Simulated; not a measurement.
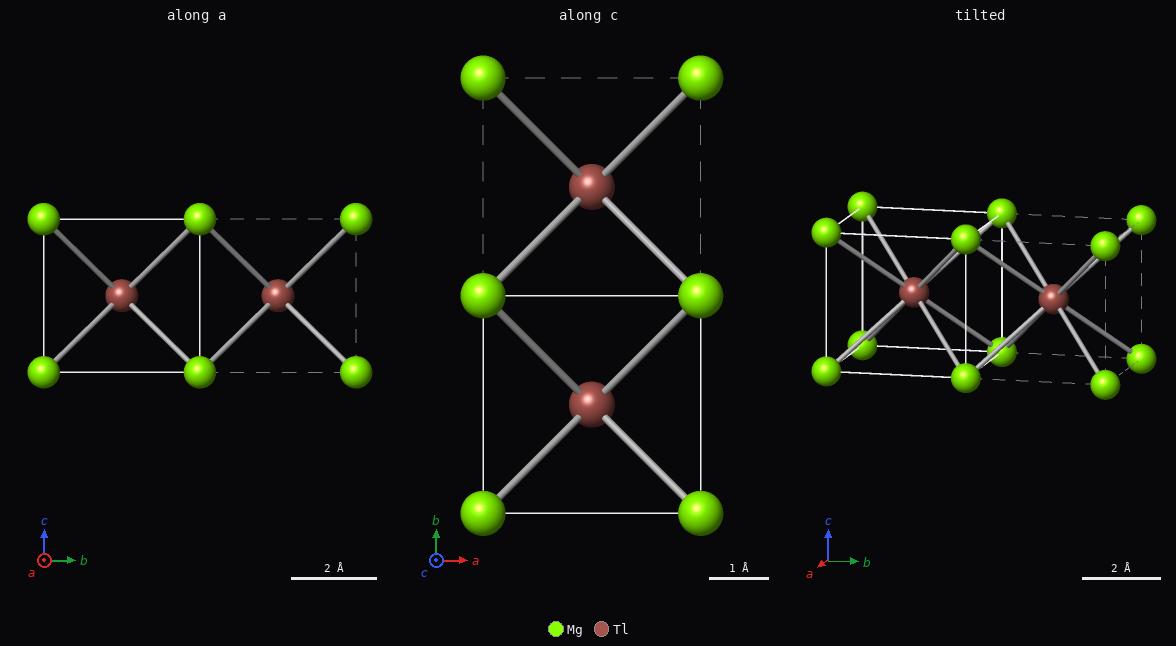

Ball-and-stick drawing of the structure, looking along the a axis, along the c axis and slightly off an axis. 1×2×1 cells are drawn; the solid outline is the unit cell. Cell: a = 3.708 Å, b = 3.708 Å, c = 3.635 Å, α = 90.00°, β = 90.00°, γ = 90.00°.

- The material is MgTl.
- Strictly the space group is P4/mmm (No. 123, within 0.01 Å). It is a distorted form of a primitive cubic structure, space group Pm-3m (No. 221) within 0.25 Å: caesium chloride (CsCl, B2) type.
- In the cell are 1 Mg, 1 Tl, which makes 1 formula unit.
- The coordination shell of Mg holds eight Tl in a cubic arrangement at about 3.2 Å. Tl bonds to eight Mg in a cubic arrangement at about 3.2 Å.
- The bonds build a three-dimensional framework.

The structure comes from a structure as deposited in the Crystallography Open Database. The cell was then strained or its atoms displaced on purpose. It was the input of a calculation with the program.

The run behind this (2 atoms in its input) needed 20 s on one thread of Arm Neoverse V1, with a peak memory of 0.37 GiB. The host was shared with other jobs. The program was a development build.
